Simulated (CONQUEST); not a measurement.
# Os: 7 runs along one coordinate

System: Os (P6₃/mmc, 4 atoms in the cell).
Method: Kohn-Sham DFT of a periodic cell, PBE, PseudoDojo NC PBE, no spin polarisation (CONQUEST 1.3).

The 7 runs differ only in the geometry, by an even scaling of the cell at fixed fractional positions. The structure derives from an entry of the Crystallography Open Database.

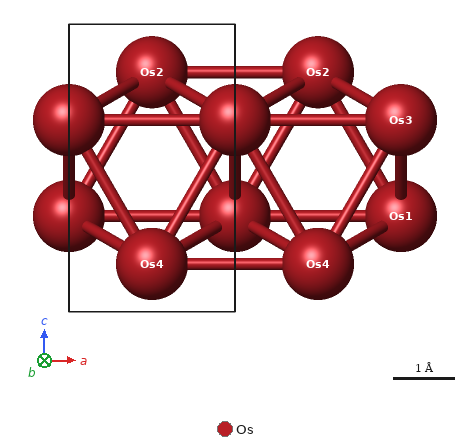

Figure 1. The structure of run 4 (ball-and-stick view of the cell of the calculation, repeated 2 × 1 × 1, along the b axis; atoms are numbered from 1 in the order of the input).

## Input of run 4
```
IO.Title Os
IO.Coordinates coords.dat
IO.FractionalAtomicCoords T
IO.Iprint 2
IO.Iprint_init 1
General.NumberOfSpecies 1
General.PseudopotentialType hamann
AtomMove.TypeOfRun static
AtomMove.FullStress T
Grid.PointsAlongX 32
Grid.PointsAlongY 48
Grid.PointsAlongZ 48
DM.SolutionMethod diagon
Diag.MPMesh T
Diag.GammaCentred T
Diag.MPMeshX 6
Diag.MPMeshY 4
Diag.MPMeshZ 4
Diag.kT 0.00183747
minE.SCTolerance 1e-6
SC.MaxIters 100
IO.AtomChargeOutput T
%block ChemicalSpeciesLabel
1 190.200 Os
%endblock
```

Command:
```bash
Conquest
```

Lattice vectors (Å) and fractional positions of run 4:
```
   2.734100    0.000000    0.000000
   0.000000    4.319700    0.000000
   0.000000    0.000000    4.735600
Os  0.000000  0.750000  0.333333
Os  0.500000  0.750000  0.833333
Os  0.000000  0.250000  0.666667
Os  0.500000  0.250000  0.166667
```

Run 6 has the same physical settings and fractional positions; its lattice vectors (Å) are:
```
   2.770079    0.000000    0.000000
   0.000000    4.376545    0.000000
   0.000000    0.000000    4.797918
```

## Results, with one run withheld

| run | volume per atom (Å³) | free energy per atom, from the lowest run given (meV) | pressure (GPa) |
| --- | --- | --- | --- |
| 1 | 13.143 | 180.75 | 49.15 |
| 2 | 13.423 | 106.25 | 36.40 |
| 3 | 13.703 | 52.82 | 25.14 |
| 4 | 13.982 | 17.99 | 14.78 |
| 5 | 14.262 | 0.00 | 5.93 |
| 6 | 14.542 | ? | ? |
| 7 | 14.821 | 6.98 | −9.21 |

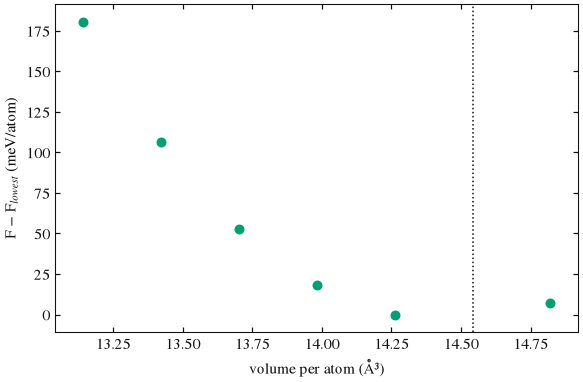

Figure 2. Free energy per atom of the runs given; the dotted line marks run 6.

Fit the runs given and predict run 6.

A cubic polynomial in V^(−2/3) (the Birch–Murnaghan form), fitted to the 6 runs given, misses them by at most 0.08 meV per atom. With x = V^(−2/3) − 0.17322 Å⁻², it reads F = 29.793 + 14136 x + 1.5066e+06 x² + 3.3616e+06 x³ (meV per atom). At run 6 it gives −3.19 meV per atom, and the run itself gives −3.09. The slope of the fit gives a pressure −dF/dV of −2.17 GPa there, and the run prints −2.29 GPa. The two needn't agree exactly: the fit is approximate, and the printed stress carries an error of its own. The fit has its minimum at 14.464 Å³ per atom, where V d²F/dV² gives 408 GPa. Cell shape and fractional positions are held, so this is the stiffness under even scaling; the relaxed bulk modulus wasn't computed.

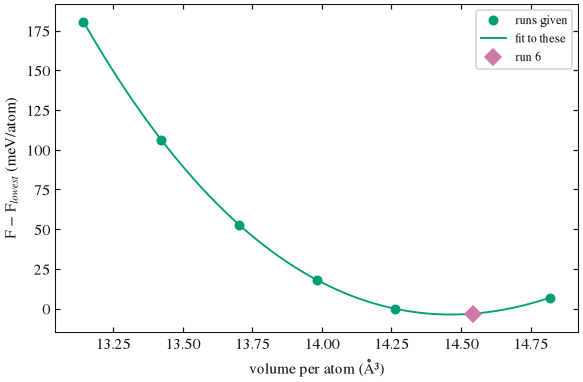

Figure 3. The fit and the withheld run.

## Some lines of the output (run 6)
```
[...]
          DFT Total Energy                 :      -404.692020290924802 Ha
          Free Energy (E-TS)               :      -404.711363409017167 Ha
          DFT Total Energy                 :      -404.710092231407430 Ha
          Free Energy (E-TS)               :      -404.711080875854918 Ha
          DFT Total Energy                 :      -404.710325572184047 Ha
          Free Energy (E-TS)               :      -404.711092763515808 Ha
          DFT Total Energy                 :      -404.710332422245187 Ha
          Free Energy (E-TS)               :      -404.711092216294276 Ha
          DFT Total Energy                 :      -404.710330414677912 Ha
          Free Energy (E-TS)               :      -404.711092734006343 Ha
          DFT Total Energy                 :      -404.710331612088567 Ha
      | Free Energy as E-TS      =      -404.711092734006343 Ha
      |* DFT total energy        =      -404.710331612088567 Ha
    force: Average pressure:     -2.28588049 GPa
```

Notes: Spin–orbit coupling is left out, which matters for Os. With a small basis of atomic orbitals these values can differ much from converged plane-wave results.

Timing: 7 timed runs behind this (PBE equation of state) took 98 s to 2 min of wall time each (median 1.7 min), on one thread of Intel Xeon Platinum 8259CL (Skylake/Cascade Lake). The hosts were shared with other jobs.
